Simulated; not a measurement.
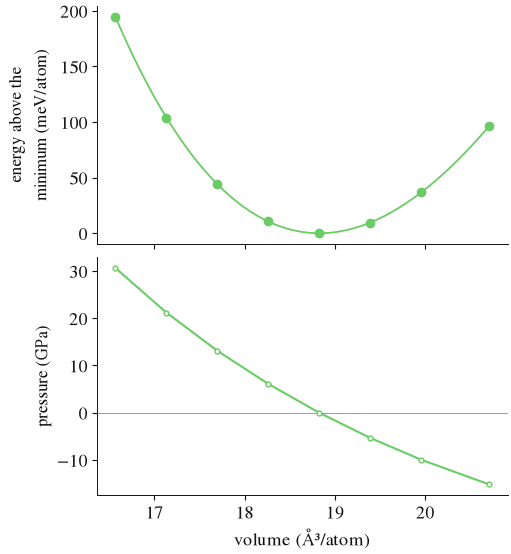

The figure shows the energy above the minimum and pressure against volume for Ta, space group Fm-3m (No. 225).

Cell as given: a = 2.986 Å, b = 2.986 Å, c = 2.986 Å, α = 60.00°, β = 60.00°, γ = 60.00°; 1 atom.

Method: third-order Birch-Murnaghan fit to density functional energies at scaled volumes of the given relaxed cell, shape and atoms relaxed at each volume (as far as symmetry leaves them free); energies count from the fitted minimum; plane waves with PAW datasets, Γ-centred k mesh. Level: PBE, no spin polarisation.

| setting | value |
| --- | --- |
| wave cutoff | 420 eV |
| k mesh | 18×18×18 |
| occupations | Gaussian |
| smearing width | 0.1 eV |

> What equilibrium volume and bulk modulus follow from the curve?

A third-order Birch–Murnaghan fit gives V0 = 18.83 Å³/atom, B0 = 190 GPa and B′ = 3.6.

> Read off the course of the pressure.

It falls from 30.64 GPa at volume 16.569 Å³/atom to −15.18 GPa at 20.711 Å³/atom, and changes sign near 18.83 Å³/atom.

> Is there a gap?

No, the levels on the k mesh show a metal at every point.

Wall time of the runs, where recorded: PBE single point (7 runs), 1.9 to 3.5 s each; PBE cell relaxation, 11 s. They ran on one thread of Arm Neoverse V1. Each time covers all that its run computed. The hosts were shared, and the program was a development build.
